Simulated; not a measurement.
**SnSe: density, localisation and related maps**

```
Sn Se
1.0
     0.00000    0.00000   21.97970
     4.28609   -4.28609    0.00000
     4.28609    4.28609    0.00000
Sn Se
8 8
Direct
  0.93570 0.25000 0.25000
  0.93570 0.75000 0.75000
  0.43570 0.25000 0.22860
  0.43570 0.75000 0.72860
  0.06430 0.75000 0.25000
  0.06430 0.25000 0.75000
  0.56430 0.75000 0.22860
  0.56430 0.25000 0.72860
  0.05754 0.25000 0.25000
  0.05754 0.75000 0.75000
  0.55754 0.25000 0.28217
  0.55754 0.75000 0.78217
  0.94246 0.75000 0.25000
  0.94246 0.25000 0.75000
  0.44246 0.75000 0.28217
  0.44246 0.25000 0.78217
```

Space group Aem2; a cell that goes back to a database of computed crystals (as listed there, or changed since), not necessarily the ambient phase.

The calculation used DFT r2SCAN, scalar-relativistic, plane waves, PAW.

In a PAW calculation such maps are meaningful between the atoms, not at the nuclei.

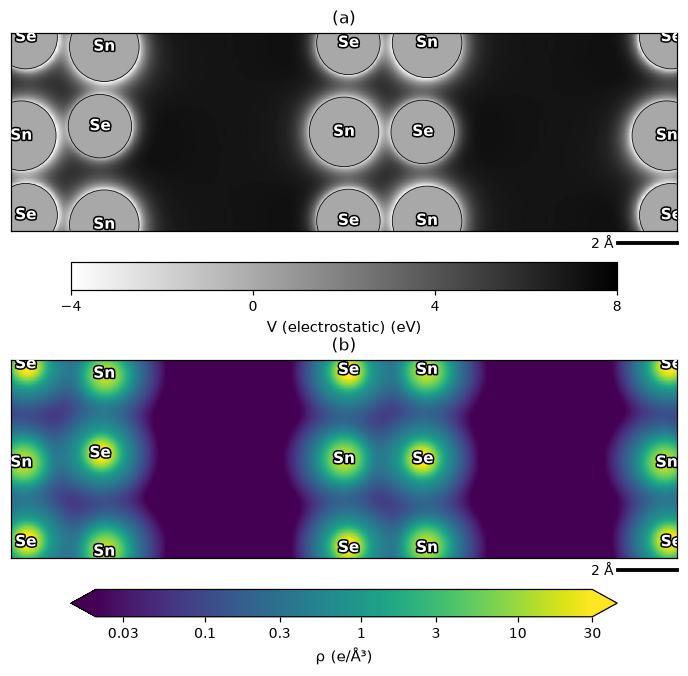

Figure 1. (a) electrostatic potential energy of an electron; (b) valence electron density on the (010) plane of the conventional cell. Grey discs cover the atomic cores in the potential map.

Interpret the plot.

The section cuts through Sn and Se sites. Sn–Se (2.68 Å): ρ at the midpoint is about 0.42 e/Å³. Sn–Se (3.03 Å): ρ is about 0.22 e/Å³ halfway. The density dies away to nearly zero in the voids. Outside the cores the potential energy rises away from the atoms and is highest about 2.2 Å from the nearest atoms; its zero is arbitrary.

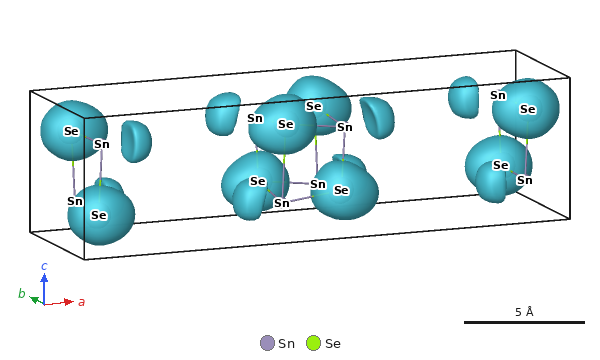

Figure 2. Isosurface of the electron localisation function at 0.65 (cyan), seen slightly off an axis. Only the valence region is drawn (cores and ρ < 0.01 e/Å³ removed). Sticks mark near contacts.

Identify the bonds, lone pairs and shells in this picture.

The surface consists of four regions on Se in which the atom's valence shell and bonds are merged, eight lobes on Sn, pointing away from the bonds (lone pairs) and four regions wrapped around Se (the valence shell of each), counted in one cell of 16 atoms. Any copies at cell faces, edges or corners count once. Profiles from the grid: Sn–Se (2.68 Å): the ELF is about 0.60 at the midpoint. Sn–Se (3.03 Å): the ELF is about 0.40 at the midpoint and 0.30 at its lowest between the atoms.

Does the calculation give a band gap?

It is gapped, with a Kohn–Sham gap of 1.7 eV at the computed k-points, an upper bound to the gap of this method.

Time and hardware: the r2SCAN single point behind this (8 atoms in its input) took 2.3 min of wall time on 2 threads of Intel Xeon at 2.5 GHz (Skylake/Cascade Lake), with a peak memory of 1.7 GiB. The command was `dft run input.yaml --threads 2 --pin off --max-ram 5120MiB --backend cpu --events-out ev --progress --plain --runs-dir out`. The host was shared, and the program was a development build.
